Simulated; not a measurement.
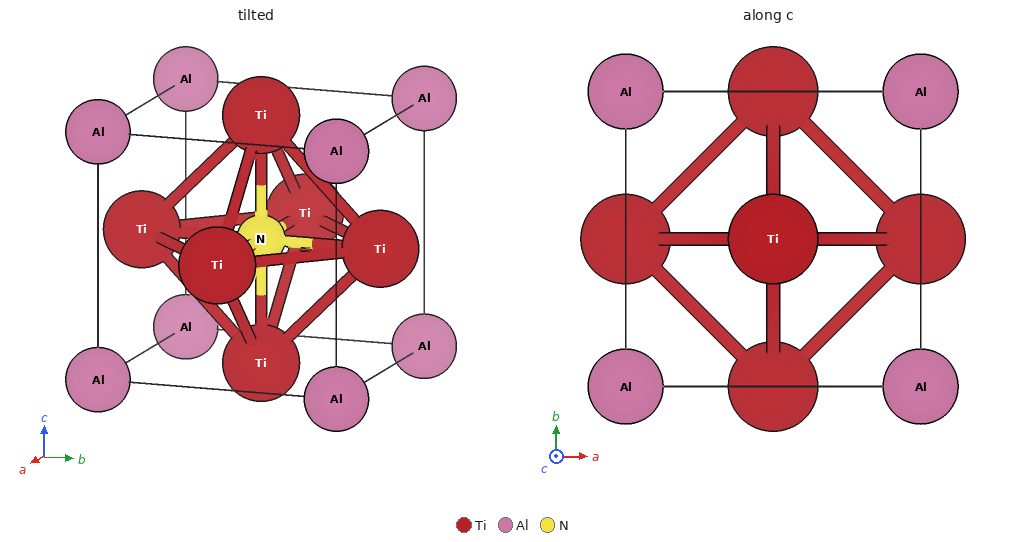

Crystal structure, ball-and-stick style, seen slightly off an axis and along the c axis. Atoms at the boundary of the conventional unit cell (the box) are drawn once for each face, edge or corner they touch. Cell: a = 4.13 Å, b = 4.13 Å, c = 4.13 Å, α = 90.00°, β = 90.00°, γ = 90.00°.

The starting point was a structure listed in the Materials Project. Earlier steps of the study may have refined or changed the cell and positions. An electronic-structure calculation with the program was run on it.

Q: Describe the arrangement of the atoms.

A: It has the composition Ti3AlN. The lattice is primitive cubic and the space group Pm-3m (No. 221). Its structure type: cubic antiperovskite. The cell comprises 1 formula unit: 3 Ti, 1 Al, 1 N. Neighbours within bonding distance: Ti 10 and N 6. Some metal-metal contacts may not be counted.

Run with DFT PBEsol, scalar-relativistic, plane waves, PAW and these settings: wavefunction cutoff 420 eV, Brillouin-zone sampling on a 10×10×10 mesh, Gaussian smearing of 0.1 eV, no spin polarisation.

Q: What is the electronic character?

A: No gap: in this calculation bands cross the Fermi level.

Q: How are the electrons shared out in a Bader analysis?

A: Ti +1.00 e; Al -1.02 e; N -1.98 e.

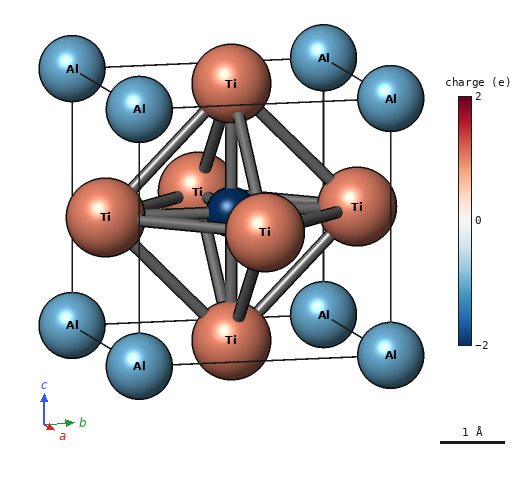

The atoms coloured by those charges. The run's cell of 5 atoms is drawn.

Q: Has the structure come to rest?

A: No. All forces vanish to within 0.01 eV/Å. The pressure is -4.9 GPa, so the cell would contract.

Time and hardware: the PBEsol single point behind this (5 atoms in its input) took 38 s of wall time on one thread of Intel Xeon 6975P-C (Granite Rapids), with a peak memory of 0.49 GiB. Command: `dft run input.yaml --threads 1 --pin off --max-ram 2560MiB --backend cpu --events-out ev --progress --plain --runs-dir out`. The host was shared, and the program was a development build.
